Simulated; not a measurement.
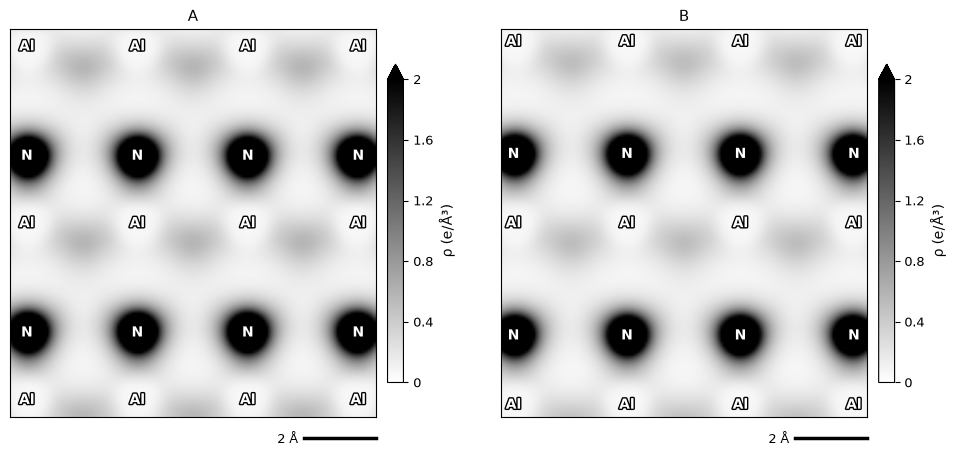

AlN. The valence pseudo-density of two cells that differ in size, on the (010) plane of each (indices in the axes of the calculation cell), at one length scale and on one colour scale; one has 10.0 and the other 10.9 Å³ an atom.

The calculation used Kohn-Sham DFT of a periodic cell, LDA, built-in PAW.

In a PAW calculation such maps are meaningful between the atoms, not at the nuclei.

The larger cell:

```
Al N
1.0
     3.15397    0.00000    0.00000
    -1.57698    2.73141    0.00000
     0.00000    0.00000    5.04655
Al N
2 2
Direct
  0.66667 0.33333 0.50000
  0.33333 0.66667 0.00000
  0.66667 0.33333 0.88000
  0.33333 0.66667 0.38000
```

The smaller cell: a = 3.071 Å, b = 3.071 Å, c = 4.914 Å, α = 90.00°, β = 90.00°, γ = 120.00°.

**Which is the denser cell? Describe the effect of the change.**

Panel A is the smaller cell, by 8 % in volume. From the larger cell to the smaller, the shortest Al–N contact goes from 1.92 to 1.87 Å, and the density at its midpoint from 0.65 to 0.71 e/Å³; the pressure goes from −12 to 3.9 GPa; the Kohn–Sham gap goes from 3.9 eV to 4.6 eV.

Run times: two timed runs behind this (LDA single point; inputs of 4 atoms) took 2.1 s of wall time each, on 2 threads of Arm Neoverse V1. Launch command: `dft run input.yaml --threads 2 --pin off --max-ram 5120MiB --backend cpu --events-out ev --progress --plain --runs-dir out`. The hosts were shared, so the times are rough. The program was a development build.
